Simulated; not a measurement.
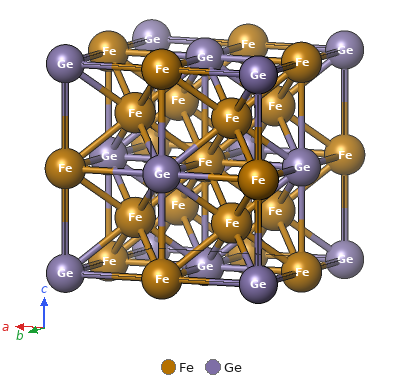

Ball-and-stick drawing of the structure, looking from a general direction. One conventional unit cell is framed, with atoms on its boundary repeated.

Fe3Ge, space group Fm-3m (No. 225), a = 5.75 Å, b = 5.75 Å, c = 5.75 Å, α = 90.00°, β = 90.00°, γ = 90.00°.

Run with DFT PBEsol, spin-orbit coupling, plane waves, PAW and these settings: an energy cutoff of 420 eV, k-points about 0.19 Å⁻¹ apart, Gaussian smearing of 0.05 eV, spinor wavefunctions. The state is ferromagnetic, in a cell of 4 atoms.

### Predict the gap.

No gap: in this calculation bands cross the Fermi level.

### State the hydrostatic pressure.

The computed pressure is -11.8 GPa (stretched: it would shrink).

The initial geometry was a structure listed in the Materials Project. Earlier steps of the study may have refined or changed the cell and positions. It went into a calculation with the program.

At this level of theory the cell isn't at rest (stretched, at -12 GPa), so its distances can differ from those at equilibrium, the more so the softer the solid, and its magnetic state may change on relaxation.

Timing: the PBEsol single point with spin-orbit coupling behind this (4 atoms in its input) took 64 s of wall time on 4 threads of Arm Neoverse V2, with a peak memory of 1.2 GiB. Command: `dft run input.yaml --threads 4 --pin off --max-ram 9216MiB --backend cpu --events-out ev --progress --plain --runs-dir out`. The host was shared with other jobs. The program was a development build.
